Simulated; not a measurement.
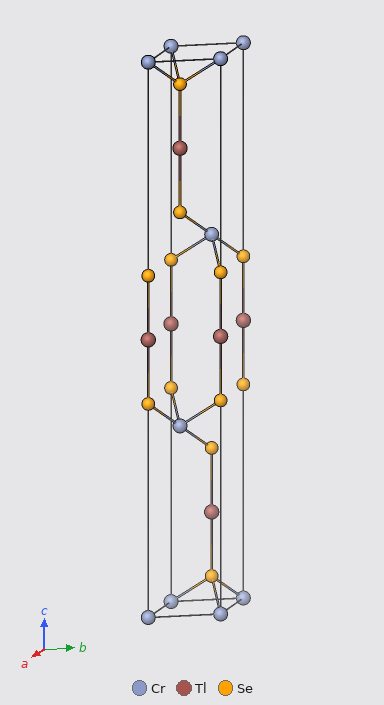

We look at a ball-and-stick model of the crystal slightly off an axis. Atoms at the boundary of the conventional unit cell (the box) are drawn once for each face, edge or corner they touch.

### What composition does the cell have?

TlCrSe₂. The cell holds 3 Tl, 3 Cr, 6 Se, counting shared atoms by their share.

### Identify the Bravais lattice.

Rhombohedral (trigonal R) lattice; the crystal system is trigonal.

### Identify the space group.

R-3m (No. 166), with Cr on 3a, Tl on 3b and Se on 6c.

### What is the name of this structure type?

Delafossite (3R) type.

### What surrounds each Tl atom?

Each Tl has two Se in a linear arrangement.

### Describe the connectivity.

The bonds build a three-dimensional framework.

Origin of the cell: a structure listed in the Materials Project. Earlier steps of the study may have refined or changed the cell and positions. It was the input of a calculation with the program.

At this level of theory the cell isn't at rest (stretched, at -11 GPa and force components up to 1.5 eV/Å), so its distances can differ from those at equilibrium, the more so the softer the solid.

Run time: the PBEsol single point behind this (4 atoms in its input) needed 52 s of wall time on one thread of Arm Neoverse V2, with a peak memory of 0.78 GiB. Command: `dft run input.yaml --threads 1 --pin off --max-ram 2560MiB --backend cpu --events-out ev --progress --plain --runs-dir out`. The host was shared with other jobs. The program was a development build.
